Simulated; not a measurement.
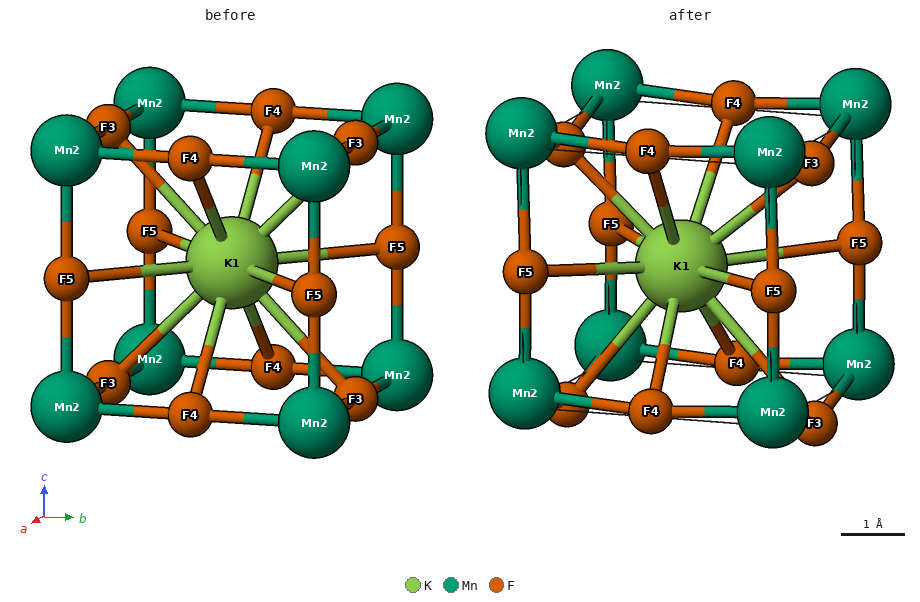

Left: solid KMnF$_{3}$ (built on the KMnF3-type type). Right: the same structure after one change, at the same scale. The picture is a ball-and-stick view of the cell of the calculation, seen slightly off an axis.

These are results of DFT r2SCAN, scalar-relativistic, plane waves, PAW, not measurements. Set-up: plane-wave cutoff 500 eV; k-point mesh 6 × 6 × 6; occupations gaussian; smearing width 0.05 eV; collinear spin.

Question: What was changed?

Answer: The cell is strained by +2.3 % along [−1 2 −3], +1.0 % roughly along [3 −1 −1], −1.3 % along [1 2 1] (volume +1.9 %) and atoms are displaced by up to 0.35 Å (root mean square over those that move 0.24 Å) relative to the cell: F3 0.35 Å roughly along [1 0 −2], K1 0.19 Å along [−1 −2 −1], Mn2 0.28 Å along [−3 −1 3]. No relaxation follows.

Question: How do the computed properties respond?

Answer: It costs 130 meV per atom. Pressure: 0.0 GPa before, 2.8 GPa after. The principal stresses (compression positive) are 9.0 GPa roughly along [3 0 1], 1.1 GPa along [0 3 1], −1.8 GPa along [−1 −1 3]. The largest forces, 2.9 eV/Å, act on Mn2 and F3; on F3 it points along −a. The forces point partly back along the displacements (cosine −0.52). The absolute magnetisation stays at 5.01 μB per cell. Near-neighbour distances before and after: F–Mn 2.093 → 1.824 to 2.514 Å, F–K 2.960 → 2.712 to 3.345 Å. The space group (tolerance 0.01 Å) goes from Pm-3m (No. 221) to P1 (No. 1).

Timing: of two timed runs behind this (r2SCAN single point; inputs of 5 atoms), the shorter needed 6.6 s of wall time and the longer 45 s, on 4 threads of Arm Neoverse V2. Launch command: `dft run input.yaml --threads 4 --pin off --max-ram 7168MiB --backend cpu --events-out ev --progress --plain --runs-dir out`. The hosts were shared with other jobs. The program was a development build.
